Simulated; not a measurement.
## TiRh$_{3}$ (Pm-3m): the states at the Fermi level

```
Ti Rh
1.0
     3.82200    0.00000    0.00000
     0.00000    3.82200    0.00000
     0.00000    0.00000    3.82200
Ti Rh
1 3
Direct
  0.00000 0.00000 0.00000
  0.00000 0.50000 0.50000
  0.50000 0.00000 0.50000
  0.50000 0.50000 0.00000
```

Method: DFT PBE, scalar-relativistic, plane waves, PAW; levels and slopes on a dense k mesh at the converged density. No spin polarisation. k mesh for the levels: 30×30×30. The geometry was not relaxed (residual pressure 5 GPa).

## 1. The sheets

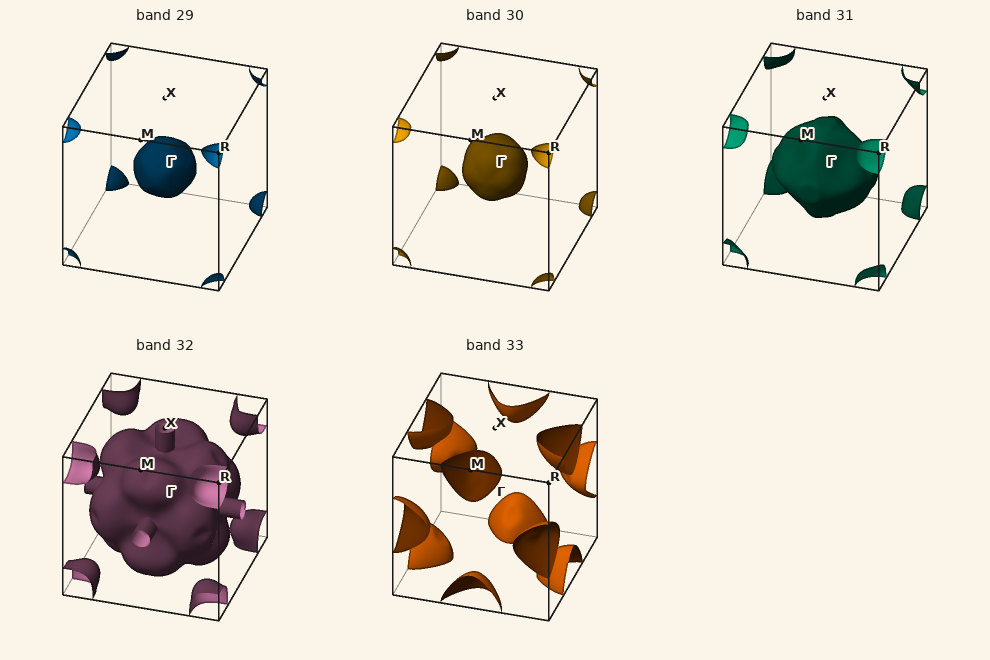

Fermi surface of this crystal. Each panel holds one band. The brighter face of a sheet looks towards empty states.

> Summarise the topology of this Fermi surface.

Five bands cross the Fermi level; this is a three-dimensional metal.

Band 29: one hole pocket centred at Γ (2.9 % of the zone) and one hole pocket centred at R (0.54 % of the zone).
Band 30: one hole pocket centred at Γ (3.5 % of the zone) and one hole pocket centred at R (0.58 % of the zone).
Band 31: one hole pocket centred at Γ (11 % of the zone) and one hole pocket centred at R (1.5 % of the zone).
Band 32: one hole pocket centred at R (5.1 % of the zone) and a multiply connected open sheet, with filled and empty regions both running through the repeated zones in all directions (the band is filled at M and empty at Γ, R and X).
Band 33: three electron pockets centred at M (each 3.5 % of the zone).
A pocket cut by a face of the zone is counted once with the part on the opposite face.
The shape of the surface of band 32 changes its kind within 0.05 eV of this level, so small parts may appear, vanish, join or separate.

## 2. Weight on the atoms

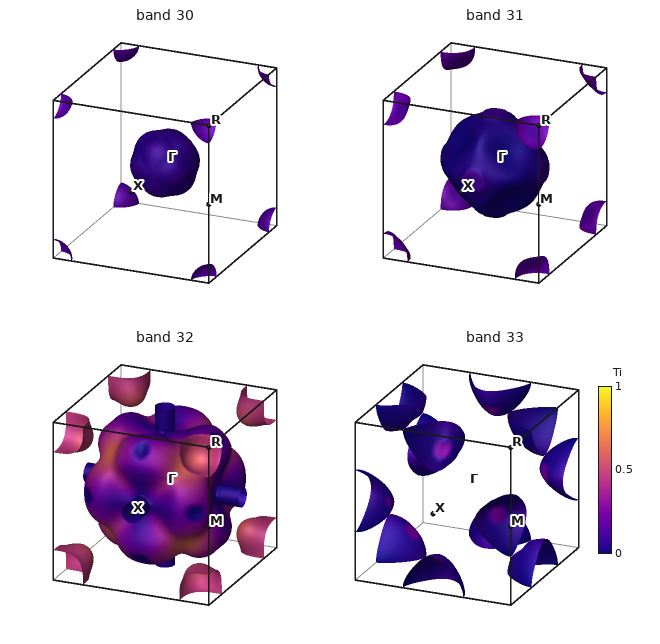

Fermi surface of this crystal (the four sheets of greatest area among five bands), coloured by the weight of the states on Ti (Voronoi cells).

> How much Ti character do the sheets have, and what else?

Band 30: Rh (90 %) and Ti (10 %). Band 31: Rh (94 %); Ti holds 6 %. Band 32: Rh (71 %) and Ti (29 %). Band 33: Rh (94 %); Ti holds 6 %.

## 3. Quantum oscillations

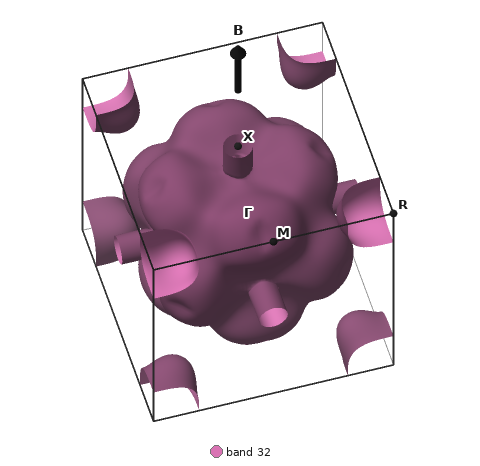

A band of this crystal with a closed pocket at the Fermi level (other bands may have more); the arrow B points along ⟨100⟩. One band is drawn. The brighter face of a sheet looks towards empty states. Conventional cell: a = 3.82 Å, b = 3.82 Å, c = 3.82 Å, α = 90.00°, β = 90.00°, γ = 90.00°.

> Estimate the largest cross-section normal to ⟨100⟩, and the quantum-oscillation frequency for a field along ⟨100⟩, of the pocket of band 32 at R.

The hole pocket of band 32 at R: about 0.40 Å⁻², so F = ħA/2πe ≈ 4.2 kT; it holds 0.10 holes per cell.

## 4. Cuts and bands

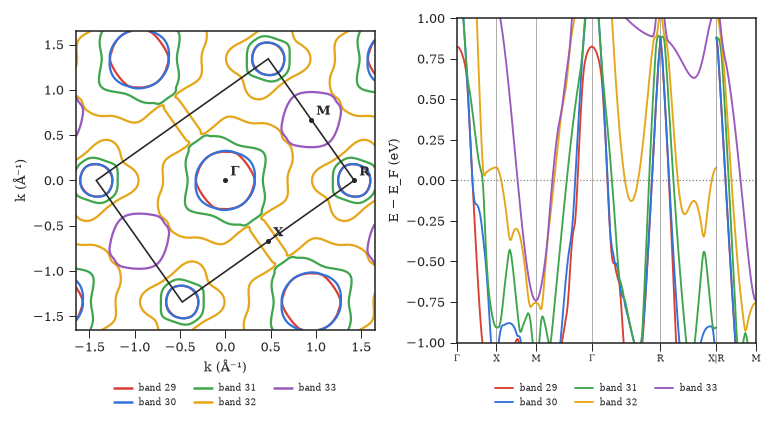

This crystal: cut through the Fermi surface in the plane through Γ, R and M, and the bands that cross the Fermi level.

> Give each band's level at the labelled points, in eV from the Fermi level.

```json
{"band": "band 29", "Γ": "+0.83", "R": "+0.88", "M": "below", "X": "below"}
{"band": "band 30", "Γ": "above", "R": "+0.88", "M": "below", "X": "below"}
{"band": "band 31", "Γ": "above", "R": "+0.88", "M": "below", "X": "−0.91"}
{"band": "band 32", "Γ": "above", "R": "above", "M": "−0.75", "X": "+0.08"}
{"band": "band 33", "Γ": "above", "R": "above", "M": "−0.74", "X": "above"}
```

Negative values are filled states; "above" and "below" lie outside the plotted window.

Spin-orbit coupling is left out; with Rh it can split, shift or remove sheets. A magnetic state wasn't tried and may lie lower. Necks and pockets thinner than about two mesh steps aren't resolved, so separate pockets may in truth be joined.

Cost: 67 s on 1 thread of Arm Neoverse V2, on a shared host, peak memory 0.92 GiB.
